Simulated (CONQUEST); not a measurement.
# Energy of HgSe along an even scaling of the cell

System: HgSe (F-43m, 4 atoms in the cell).
Method: Kohn-Sham DFT of a periodic cell, PBEsol, PseudoDojo NC PBEsol, no spin polarisation (CONQUEST 1.3).

The 7 runs differ only in the geometry, by an even scaling of the cell at fixed fractional positions. The structure derives from an entry of the Crystallography Open Database.

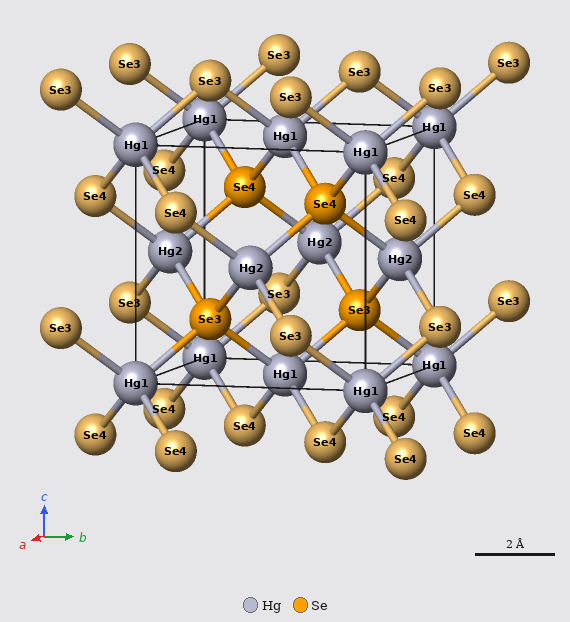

Figure 1. The structure of run 4 (ball-and-stick view of the cell 2 times as large as that of the calculation, set on its symmetry axes, seen slightly off an axis; neighbours outside the cell are drawn fainter; atoms are numbered from 1 in the order of the input).

**Input of run 4**
```
IO.Title HgSe
IO.Coordinates coords.dat
IO.FractionalAtomicCoords T
IO.Iprint 2
IO.Iprint_init 1
General.NumberOfSpecies 2
General.PseudopotentialType hamann
AtomMove.TypeOfRun static
AtomMove.FullStress T
Grid.PointsAlongX 48
Grid.PointsAlongY 48
Grid.PointsAlongZ 60
DM.SolutionMethod diagon
Diag.MPMesh T
Diag.GammaCentred T
Diag.MPMeshX 6
Diag.MPMeshY 6
Diag.MPMeshZ 5
Diag.kT 0.00183747
minE.SCTolerance 1e-6
SC.MaxIters 100
IO.AtomChargeOutput T
%block ChemicalSpeciesLabel
1 200.590 Hg
2 78.960 Se
%endblock
```

Command:
```bash
Conquest
```

Lattice vectors (Å) and fractional positions of run 4:
```
   4.297795    0.000000    0.000000
   0.000000    4.297795    0.000000
   0.000000    0.000000    6.078000
Hg  0.000000  0.000000  0.000000
Hg  0.500000  0.500000  0.500000
Se  0.000000  0.500000  0.250000
Se  0.500000  0.000000  0.750000
```

Run 2 has the same physical settings and fractional positions; its lattice vectors (Å) are:
```
   4.239710    0.000000    0.000000
   0.000000    4.239710    0.000000
   0.000000    0.000000    5.995855
```

**Results, with one run withheld**

| run | volume per atom (Å³) | free energy per atom, from the lowest run given (meV) | pressure (GPa) |
| --- | --- | --- | --- |
| 1 | 26.383 | 59.07 | 7.20 |
| 2 | 26.944 | ? | ? |
| 3 | 27.505 | 20.74 | 3.86 |
| 4 | 28.067 | 9.49 | 2.55 |
| 5 | 28.628 | 2.68 | 1.32 |
| 6 | 29.189 | 0.00 | 0.22 |
| 7 | 29.751 | 0.81 | −0.72 |

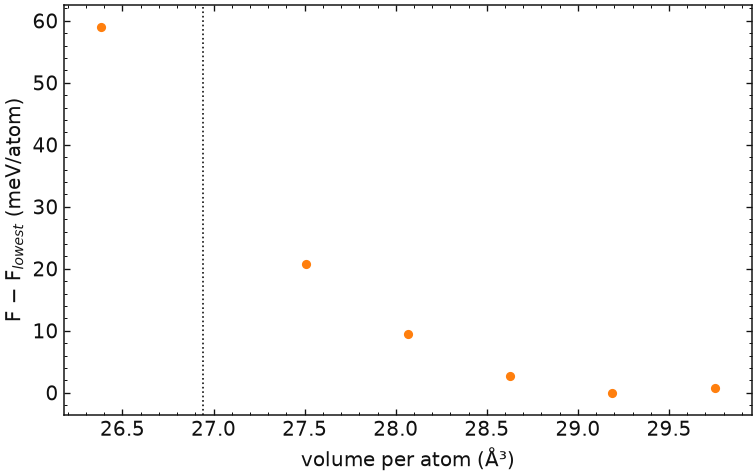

Figure 2. Free energy per atom of the runs given; the dotted line marks run 2.

What should run 2 give?

A cubic polynomial in V^(−2/3) (the Birch–Murnaghan form), fitted to the 6 runs given, misses them by at most 0.04 meV per atom. With x = V^(−2/3) − 0.10789 Å⁻², it reads F = 7.2263 + 5401 x + 1.0036e+06 x² + 4.6897e+06 x³ (meV per atom). At run 2 it gives 37.07 meV per atom, and the run itself gives 36.97. The slope of the fit gives a pressure −dF/dV of 5.44 GPa there, and the run prints 5.45 GPa. The fit has its minimum at 29.330 Å³ per atom, where V d²F/dV² gives 51.8 GPa: the bulk modulus at this level, since symmetry fixes the shape and the positions.

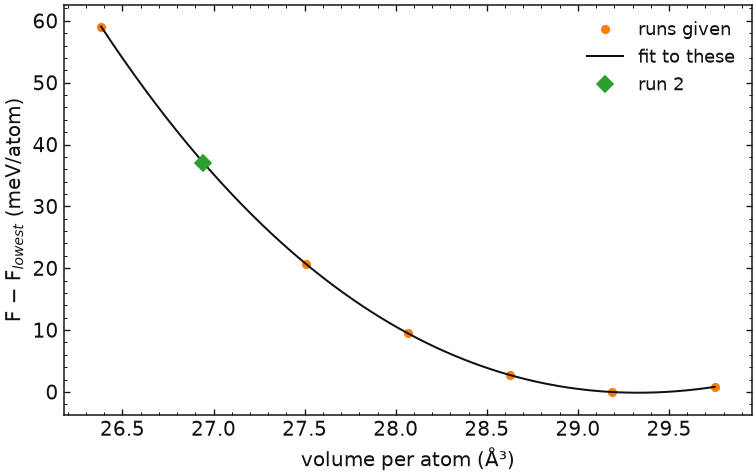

Figure 3. The fit and the withheld run.

**Some lines of the output (run 2)**
```
[...]
          DFT Total Energy                 :      -575.260512560233337 Ha
          Free Energy (E-TS)               :      -575.294188193371610 Ha
          DFT Total Energy                 :      -575.290476467277472 Ha
          Free Energy (E-TS)               :      -575.292527542116090 Ha
          DFT Total Energy                 :      -575.292276539408249 Ha
          Free Energy (E-TS)               :      -575.292353799416560 Ha
          DFT Total Energy                 :      -575.292300828875568 Ha
          Free Energy (E-TS)               :      -575.292353135802387 Ha
          DFT Total Energy                 :      -575.292301038938945 Ha
          Free Energy (E-TS)               :      -575.292353062040661 Ha
          DFT Total Energy                 :      -575.292301095406287 Ha
      | Free Energy as E-TS      =      -575.292353062040661 Ha
      |* DFT total energy        =      -575.292301095406287 Ha
    force: Average pressure:      5.44616875 GPa
```

Notes: Spin–orbit coupling is left out, which matters for Hg. With a small basis of atomic orbitals these values can differ much from converged plane-wave results.

Time and hardware: 7 timed runs behind this (PBEsol equation of state) took 33 to 36 s of wall time each (median 35 s), on one thread of Intel Xeon Platinum 8488C (Sapphire Rapids). The hosts were shared with other jobs, which can slow a run.
